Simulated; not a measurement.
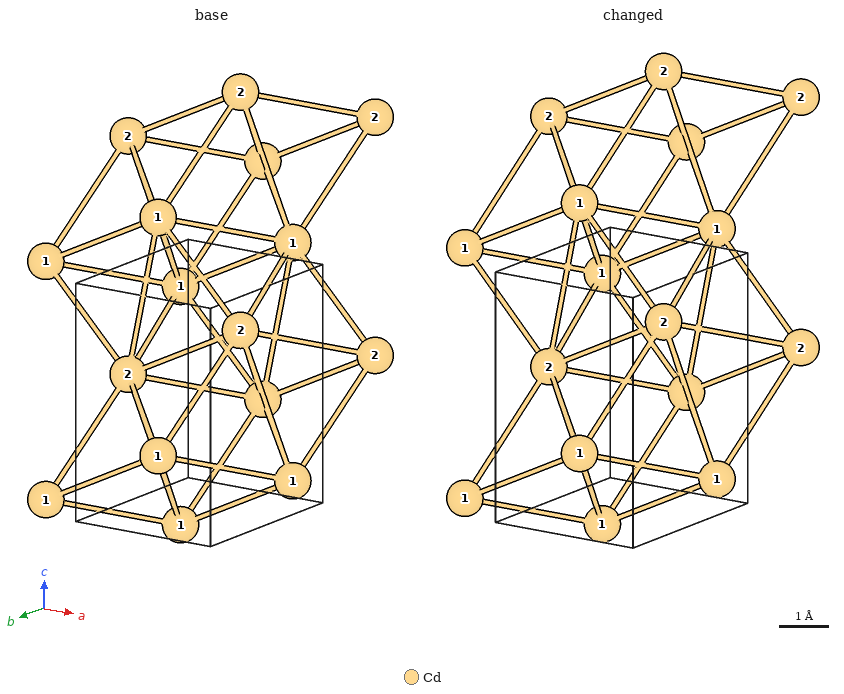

Left: a symmetric starting cell of Cd. Right: the same structure after one change, at the same scale. Style: ball-and-stick. Shown: the cell of the calculation, repeated 2 × 2 × 2 with one cell outlined, from a free direction.

Level of theory: DFT PBE, scalar-relativistic, plane waves, PAW. Set-up: plane-wave cutoff 420 eV; k-point mesh 18 × 18 × 8; occupations gaussian; smearing width 0.1 eV; no spin polarisation.

Q: Which change leads from the left to the right?

A: The cell is strained by +5.1 % along c and +2.1 % across it (volume +9.6 %), the atoms keeping their fractional coordinates. No relaxation follows. The starting cell wasn't computed here and needn't be at equilibrium, so the pressure needn't be due to the change alone.

Q: How do the computed properties respond?

A: Among the bonded contacts that change: Cd–Cd 3.294 → 3.435 Å, Cd–Cd 2.979 → 3.042 Å. The space group stays P6_3/mmc (No. 194). The pressure is −1.2 GPa (not all of it need come from the change, since the unchanged cell can be under pressure at this level too). The principal stresses (compression positive) are −1.0 GPa along c and −1.3 GPa across it. All forces vanish by symmetry.

Timing: the PBE single point behind this (2 atoms in its input) took 8.8 s of wall time on one thread (processor not recorded). The program was a development build.
